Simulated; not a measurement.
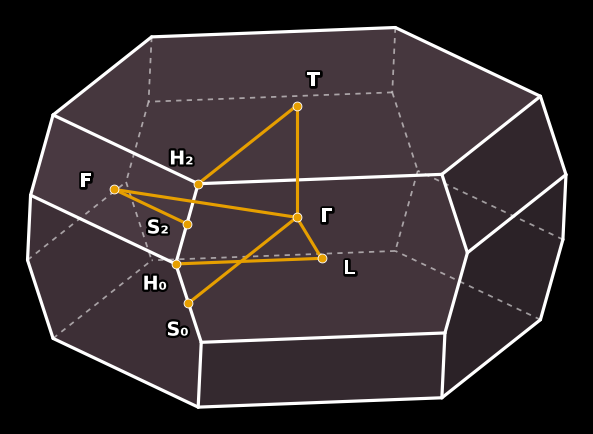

Crystal: CuNi, coordinates from a relaxation with DFT PBE+D3(BJ), scalar-relativistic, plane waves, PAW. The figure shows the first Brillouin zone with its special points and a band path. The drawing is computed from the coordinates (standard cell, symmetry found to 0.002 Å).

Labels and path follow the convention of Hinuma et al. (2017), as computed by seekpath.

> What lattice type do the shape and the labels point to?

A rhombohedral lattice (hR; extended symbol hR1). The zone is a truncated octahedron in its combinatorial type: 14 faces (6 with 4 edges, 8 with 6 edges), 36 edges, 24 vertices.

> Write the standard path through the labelled points.

Γ–T–H₂ | H₀–L–Γ–S₀ | S₂–F–Γ

Time and hardware: the PBE+D3(BJ) cell relaxation behind this (2 atoms in its input) took 2.9 min on one thread of Arm Neoverse V1. The host was shared, and the program was a development build.
